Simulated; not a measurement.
# Run report: SiC, single-point calculation

System: SiC (P6₃mc, 4 atoms in the cell).
Method: DFT, PBE, plane waves, PAW, no spin polarisation.

The structure derives from an entry of the Crystallography Open Database. Some settings of this run were made unusual or wrong on purpose. Figures and captions count atoms from 1; the log counts them from 0 in places.

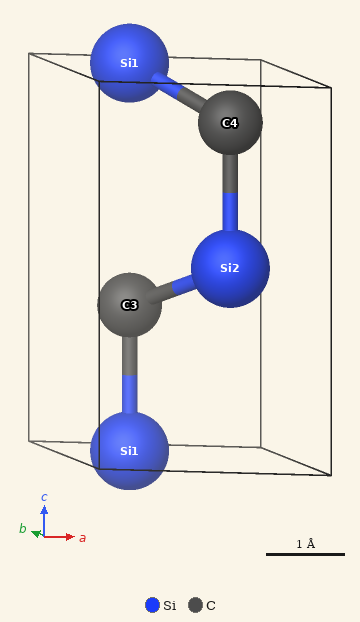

The structure as given in the input (ball-and-stick view of the cell of the calculation, seen slightly off an axis; atoms are numbered from 1 in the order of the input). Near neighbours in the crystal (not all of them lie inside the picture): Si has 4 C at 1.88 to 1.89 Å; C has 4 Si at 1.88 to 1.89 Å.

The input:
```yaml
crystal:
  lattice:
    - [3.0690866493, 0.0, 0.0]
    - [-1.5345433246, 2.6579070047, 0.0]
    - [0.0, 0.0, 5.035916534]
  atoms:
    - { symbol: Si, position: [0.3333333333, 0.6666666667, 0.004596652] }
    - { symbol: Si, position: [0.6666666667, 0.3333333333, 0.504596652] }
    - { symbol: C, position: [0.3333333333, 0.6666666667, 0.380403348] }
    - { symbol: C, position: [0.6666666667, 0.3333333333, 0.880403348] }
basis:
  ecutwfc: 420
kpoints:
  mp_grid: { grid: [12, 11, 7] }
hamiltonian:
  xc: pbe
scf:
  occupations: { method: fixed }
  max_iter: 80
output:
  forces: true
  eigenvalues: true
  stress: true
```

Run as:
```bash
dft run input.yaml --threads 1 --pin off --max-ram 3072MiB --backend cpu --events-out ev --progress --plain --runs-dir out
```

The program's output:
```
Warning: crystal.symmetry: narrowed to the stabiliser of the k-point mesh — unitary ops 12 → 2; excluded 10 operations that carry a point of the 12×11×7 mesh (shift [0, 0, 0]) off the mesh (the run samples exactly the mesh kpoints.mp_grid names, as under crystal.symmetry.detect: false, and its converged state has the mesh's symmetry, not the crystal's; ε∞, the Born charges and the force constants of a linear response (`dielectric:` by the response, `phonons.method: dfpt`) are averaged over those of the crystal's operations that the state keeps within a tolerance, where `mesh_tensors`, `unaveraged_element` or `gamma_mean_max_change_ev_ang2` stands beside them; a row that `dielectric.field_direction` solves alone is averaged likewise, with nothing beside; a Γ-centred mesh of equal divisions is mapped onto itself by every operation and keeps the whole group, as does a half-shifted one under kpoints.further_shifts: images)
Engine: dft, x86_64-unknown-linux-gnu
Pseudopotentials: kind: paw
Pseudopotential: Si, paw, valence charge 4, recommended cutoff 420 eV (normal), Si.paw
Pseudopotential: C, paw, valence charge 4, recommended cutoff 420 eV (normal), C.paw
Functional definition: PBE
  parameter kappa = 0.804
  parameter beta = 0.06672455060314922
  exchange = pbe_x(kappa = kappa, mu = beta*pi^2/3)
  correlation = pbe_c(beta = beta)
Crystal: 4 atoms, lattice volume = 41.080 Å³
Basis set: ecut = 420 eV, 785 PW (Γ), exchange–correlation on 48×48×72 points (8 copies of the dense FFT grid, shifted against one another)
Bands: 12, of which v1, the nominal top of the filled ones, is band 8 counted from 1 (7 counted from 0)
Symmetry: 2 space group operations
k-points: 268 of 924 (time reversal used)
Non-local potential: Si, projectors of the file, l = 0: 2, l = 1: 2, l = 2: 2
Non-local potential: C, projectors of the file, l = 0: 2, l = 1: 2, l = 2: 1
PAW form: soft (Blöchl's): semilocal exchange-correlation on the pseudo side does not see the compensation charge
PAW one-centre angular grid: Si, 110 points (default); XC on 64 Gauss nodes
PAW one-centre angular grid: C, 110 points (default); XC on 64 Gauss nodes
Initial density: superposition of atomic densities (neutral atoms: chi_scale 0, normalization atom), corrected by the library's trained network
Initial wavefunctions: pseudopotential atomic-orbital guess
Functional: x = pbe(κ = 0.804, μ = 0.2195149727645171), c = pbe(β = 0.06672455060314922)
SCF iter   1: F=—  HF=-1774.294880 eV  |F-HF|=—  |Δ(HF+E_count)|=         —  Δρ=2.53e-3  dr2=2.74e-3  ethr=1.77e-3  ⟨swp⟩=4.3  Hψ=18578  notcnv=0  defer=520
preconditioner: auto → none  [insulator: Δε(μ)=2.286 eV  Ē_g=11.959 eV  n_scr=2 (ndim 8)  ℏωp=23.2 eV  f_vac=0.000  ε∞_Penn≈4.8]
SCF iter   2: F=—  HF=-1774.294792 eV  |F-HF|=—  |Δ(HF+E_count)|=   8.84e-5  Δρ=9.06e-4  dr2=1.96e-4  ethr=1.71e-5  ⟨swp⟩=2.4  Hψ=8023  notcnv=0  defer=535
SCF iter   3: F=—  HF=-1774.294821 eV  |F-HF|=—  |Δ(HF+E_count)|=   2.94e-5  Δρ=3.95e-4  dr2=2.54e-5  ethr=1.23e-6  ⟨swp⟩=2.0  Hψ=4914  notcnv=0  defer=514
SCF iter   4: F=—  HF=-1774.294804 eV  |F-HF|=—  |Δ(HF+E_count)|=   1.68e-5  Δρ=7.09e-5  dr2=9.19e-7  ethr=1.59e-7  ⟨swp⟩=2.5  Hψ=5336  notcnv=0  defer=10
iter 5 did not close the SCF: its close was put off for the readings that it lacked (scf_convergence_deferred on its scf_iter line)
SCF iter   5: F=-1774.294806 eV  HF=-1774.294806 eV  |F-HF|=1.24e-8  |Δ(HF+E_count)|=   1.59e-6  Δρ=5.54e-6  dr2=4.83e-9  ethr=5.75e-9  ⟨swp⟩=2.1  Hψ=5341  notcnv=0  defer=95
SCF iter   6: F=-1774.294806 eV  HF=-1774.294806 eV  |F-HF|=2.09e-10  |Δ(HF+E_count)|=   1.35e-8  Δρ=7.94e-7  dr2=1.37e-10  ethr=3.02e-11  ⟨swp⟩=4.0  Hψ=16731  notcnv=0
SCF 1 converged in 6 iterations: F = -1774.294806 eV  dr2 = 1.37e-10
  greatest PAW one-centre occupation: 0.646 electrons in one spin orbital (limit 2), on the C atom at site 3 (counted from 0), in its partial waves of l = 0
SCF converged after 6 iterations
Free energy (F): -1774.294806 eV
Harris-Foulkes:  -1774.294806 eV  (|F-HF|=2.09e-10)
Internal energy: -1774.294806 eV  (E = F + TS)
E sigma→0 (E₀):  -1774.294806 eV
Fermi energy:    9.720280 eV
--- Per-component energies (eV) ---
  E_band       = 58.652193
  E_kinetic    = 272.395371
  E_local      = -209.705127  (includes V_loc(G=0)·N_el)
  E_nonlocal   = 103.844482
  E_hartree    = 64.897472
  E_xc         = -211.350439
  E_vxc        = -219.189729  (∫ρ·V_xc dr)
  E_paw        = -1224.233482  (= ΣΔE_a)
  E_vpaw       = -18.487708  (= ΣTr[D̂ρ^β])
  E_aug_tail   = 0.000028  (compensation charges beyond the density's cutoff)
  E_ewald      = -570.143112
  E_smearing   = -0.000000  (= −TS)
  E_closure    = 0.000000  (closes the sum)
  Σ components = -1774.294806   (vs F -1774.294806, Δ=0.00e0)
--- Forces (eV/Å), atoms counted from 1 ---
  atom   1  Si     0.00002076    -0.00000482    -0.00048487
  atom   2  Si    -0.00002076     0.00000482    -0.00048487
  atom   3  C      0.00004041    -0.00000416     0.00048295
  atom   4  C     -0.00004041     0.00000416     0.00048295
  max |Σ_I F_I| component: 3.84e-6 eV/Å
--- Stress (GPa, compression-positive) ---
        5.004124      -0.000517       0.000000
       -0.000517       5.004549       0.000000
        0.000000       0.000000       4.996397
  P = ⅓ Tr σ = 5.0017 GPa (50.017 kbar)
--- Band table (eV; the first three rows and the last of 268) ---
  k-point 0: bands = ["-5.9042", "-2.3099", "0.9830", "8.3999", "8.3999", "9.6100", "9.7203", "9.7203", "14.5741", "15.9898", "16.4288", "16.4288"]
  k-point 1: bands = ["-5.8038", "-2.7343", "1.5700", "8.4560", "8.4560", "9.0553", "9.6437", "9.6437", "14.6669", "16.4002", "16.4597", "16.4597"]
  k-point 2: bands = ["-5.5048", "-3.5486", "2.8647", "7.7337", "8.6177", "8.6177", "9.4368", "9.4368", "14.9422", "16.5942", "16.5942", "16.6441"]
  k-point 267: bands = ["-1.9134", "-1.5032", "1.3261", "1.7469", "6.6738", "7.1580", "7.2431", "7.7813", "12.9227", "13.3389", "15.1423", "15.4249"]
```

Outcome:

```json
{"quantity": "outcome", "value": "converged"}
{"quantity": "space group (tolerance 0.01 Å)", "value": "P6₃mc (186)"}
{"quantity": "electrons treated", "value": "16"}
{"quantity": "free energy", "value": "−1774.2948 eV"}
{"quantity": "Fermi energy", "value": "9.720 eV"}
{"quantity": "gap on the k-point mesh", "value": "2.31 eV"}
{"quantity": "pressure", "value": "5.00 GPa"}
{"quantity": "largest force (length of the vector)", "value": "under 0.001 eV/Å"}
{"quantity": "hardware", "value": "1 thread of Intel Xeon @ 2.90GHz (Ice Lake), 64 GiB of memory available, shared host"}
{"quantity": "wall time", "value": "9 s"}
{"quantity": "peak memory", "value": "0.48 GiB"}
```

Remarks:

The input was spoiled on purpose: a mesh that breaks the symmetry (`kpoints.mp_grid.grid`). It hardly changed the energy here: the run converged to that of the sound run within 1 meV per atom. Warnings of the run: the k-point mesh lowers the symmetry that the run can use.
